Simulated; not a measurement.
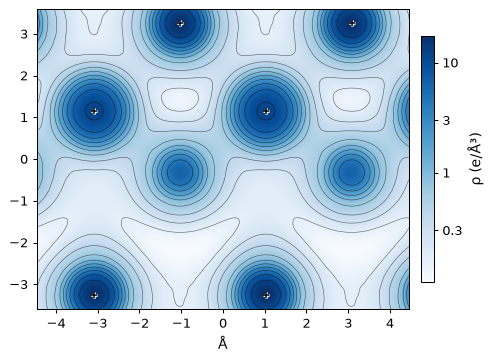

The valence pseudo-density on a plane through atoms (crosses mark nuclei in the plane).

These are results of an electronic-structure code, DFT r2SCAN, scalar-relativistic, plane waves, PAW, not measurements.

Candidates:
A. TePt, a = 4.11 Å, b = 4.11 Å, c = 5.45 Å, α = 90.00°, β = 90.00°, γ = 120.00°. Space group P6₃mc; changed on purpose from its base cell (all Pt atoms moved +0.375 Å, as atom 3 along Cartesian [0 0 1]); not relaxed (largest force 1.3 eV/Å); computed pressure about 20 GPa in this cell.
B. Ti$_{3}$Al$_{5}$, a = 3.90 Å, b = 3.90 Å, c = 8.32 Å, α = 90.00°, β = 90.00°, γ = 90.00°. Space group P4/mmm; a structure from a database of computed crystals, not necessarily the ambient phase; computed without spin polarisation.

> Which system is this?

Candidate A: TePt on the (011) plane of the conventional cell, which holds Te and Pt. Te–Pt (2.94 Å): ρ is about 0.31 e/Å³ halfway.

Wall-clock times: r2SCAN single point (4 atoms), 1.8 min on one thread of Arm Neoverse V1; r2SCAN cell relaxation (8 atoms), 2.5 min on 2 threads of Intel Xeon at 2.5 GHz (Skylake/Cascade Lake). This isn't a like-for-like benchmark. The hosts were shared, so the times are rough. The program was a development build.
